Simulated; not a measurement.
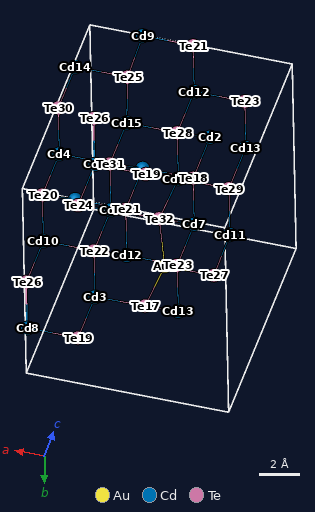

A defect cell of composition Cd15Te16Au, before the relaxation. The picture is a ball-and-stick view of the cell of the calculation (origin shifted), seen from a free direction.

Case: Au on a Cd site (a), charge +0, atoms relaxed at the host's cell.

Level of theory: DFT LDA, scalar-relativistic, plane waves, PAW.

The input:
```yaml
crystal:
  lattice:
    - [-6.4091881747, 6.4091881747, -6.4091881747]
    - [6.4091881747, 6.4091881747, 6.4091881747]
    - [6.4091881747, -6.4091881747, -6.4091881747]
  atoms:
    - { symbol: Au, position: [0.2380287873, 0.7494419917, -0.0011533454], spin: 0.2 }
    - { symbol: Cd, position: [0.0, 0.0, 0.0] }
    - { symbol: Cd, position: [0.5, 0.75, 0.75] }
    - { symbol: Cd, position: [0.75, 0.25, 0.0] }
    - { symbol: Cd, position: [0.25, 0.0, 0.75] }
    - { symbol: Cd, position: [0.5, 0.5, 0.0] }
    - { symbol: Cd, position: [0.0, 0.25, 0.75] }
    - { symbol: Cd, position: [0.75, 0.75, 0.5] }
    - { symbol: Cd, position: [0.5, 0.0, 0.5] }
    - { symbol: Cd, position: [0.75, 0.5, 0.75] }
    - { symbol: Cd, position: [0.0, 0.75, 0.25] }
    - { symbol: Cd, position: [0.25, 0.25, 0.5] }
    - { symbol: Cd, position: [0.0, 0.5, 0.5] }
    - { symbol: Cd, position: [0.75, 0.0, 0.25] }
    - { symbol: Cd, position: [0.5, 0.25, 0.25] }
    - { symbol: Cd, position: [0.25, 0.5, 0.25] }
    - { symbol: Te, position: [0.2532145454, 0.7494612394, 0.7538013034], spin: 0.2 }
    - { symbol: Te, position: [0.0, 0.0, 0.75] }
    - { symbol: Te, position: [0.5, 0.75, 0.5] }
    - { symbol: Te, position: [0.75, 0.25, 0.75] }
    - { symbol: Te, position: [0.25, 0.0, 0.5] }
    - { symbol: Te, position: [0.5, 0.5, 0.75] }
    - { symbol: Te, position: [0.0, 0.25, 0.5] }
    - { symbol: Te, position: [0.75, 0.75, 0.25] }
    - { symbol: Te, position: [0.4949902552, 0.0106440773, 0.2612308876], spin: 0.2 }
    - { symbol: Te, position: [0.75, 0.5, 0.5] }
    - { symbol: Te, position: [-0.0043244106, 0.749024338, 0.0010791367], spin: 0.2 }
    - { symbol: Te, position: [0.25, 0.25, 0.25] }
    - { symbol: Te, position: [0.0, 0.5, 0.25] }
    - { symbol: Te, position: [0.75, 0.0, 0.0] }
    - { symbol: Te, position: [0.5, 0.25, 0.0] }
    - { symbol: Te, position: [0.2607089889, 0.4955645265, -0.0007770764], spin: 0.2 }
  host:
    lattice:
      - [0.0, 3.2045940873, 3.2045940873]
      - [3.2045940873, 0.0, 3.2045940873]
      - [3.2045940873, 3.2045940873, 0.0]
    atoms:
      - { symbol: Cd, position: [0.0, 0.0, 0.0] }
      - { symbol: Te, position: [0.75, 0.75, 0.75] }
basis:
  ecutwfc: 420
  xc_grid: 2
kpoints:
  mp_grid: { grid: [2, 2, 2], shift: [0.5, 0.5, 0.5] }
hamiltonian:
  xc: lda
scf:
  occupations: { method: gaussian, width: 0.01 }
output:
  forces: true
  stress: false
  eigenvalues: true
  populations: true
  charged_corrections:
    defect_position: [0.25, 0.75, 0.0]
    epsilon: [[11.8891, 0.0, 0.0], [0.0, 11.8891, 0.0], [0.0, 0.0, 11.8891]]
  write_density: true
  write_potential: true
  elf: true
  volumetric_format: npy
magnetization:
  spin_polarized: true
relax:
  adjacent_minimum: "off"
  f_tol: 0.025
  max_steps: 45
```

Command:
```bash
dft run input.yaml --threads 4 --pin off --max-ram 8192MiB --backend cpu --events-out ev --progress --plain --runs-dir out
```

Predict the outcome.

Answer. The largest move is that of Te32, 0.20 Å along [−3 3 −1]. By element the largest moves are Te 0.20 Å, Au 0.13 Å, Cd 0.07 Å. The cell doesn't change. Among the contacts that change: Au1–Te32 2.913 → 2.687 Å, Au1–Te25 2.889 → 2.688 Å, Cd6–Te32 2.637 → 2.773 Å, Cd14–Te25 2.914 → 2.781 Å. Among the angles between lasting bonds that change: Cd9–Te25–Cd15 115.5° → 108.0°, Au1–Te32–Cd7 104.9° → 112.1°, Cd6–Te32–Cd7 112.9° → 108.0°. After 5 geometry steps the energy has fallen by 0.389 eV per cell of the calculation. The largest force component goes from 1.4 to 0.009 eV/Å. The program noted that the starting moments weren't kept. The run may lie on a higher electronic state than the lowest, so the end point isn't shown to be the ground-state structure. The run took 30 min on 4 threads of Intel(R) Xeon(R) Processor @ 2.70GHz, with other jobs on the host, peak memory 6.6 GiB.

After the run, drawn alike:

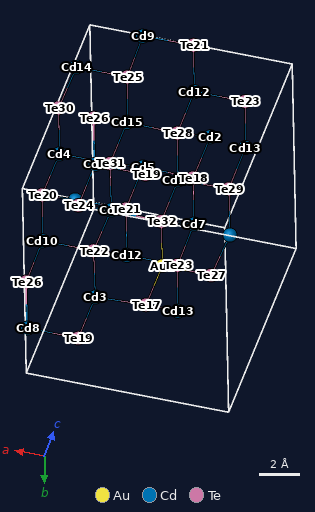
